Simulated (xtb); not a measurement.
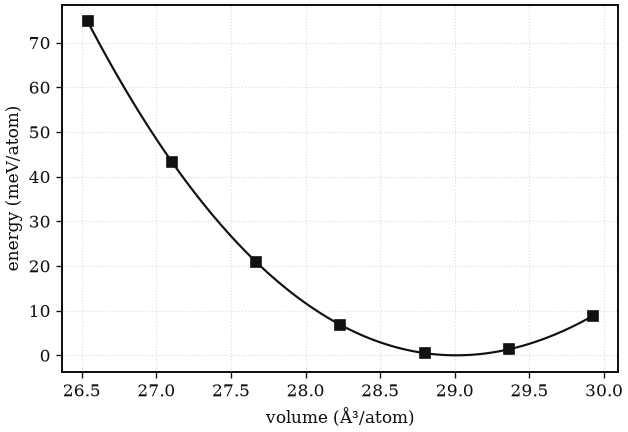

Caption: Energy against volume for HoTe, space group Fm-3m (No. 225).

A third-order Birch–Murnaghan fit gives V0 = 29.01 Å³/atom, B0 = 102 GPa. The energy is 74.74 meV/atom at volume 26.54 Å³/atom and 8.87 meV/atom at 29.93 Å³/atom; the lowest computed point is at volume 28.80 Å³/atom (0.49 meV/atom), in a single well.

Calculation (xtb 6.7.1): interatomic potential or force field; energies at scaled volumes of the given cell, shape and fractions fixed, counted from the fit's minimum, third-order Birch-Murnaghan fit.

method GFN-FF; potentials GFN FF.

Cell as given: a = 4.306 Å, b = 4.306 Å, c = 4.306 Å, α = 60.00°, β = 60.00°, γ = 60.00°; 2 atoms.

Limits of the calculation: periodic GFN-FF energy per atom depends on the supercell; state breaks the symmetry of the cell.

Timing: the xtb run behind this took 0.36 s on one thread of Arm Neoverse N1. The command was `xtb POSCAR --gfnff --grad`. The host was shared, so the time is rough.
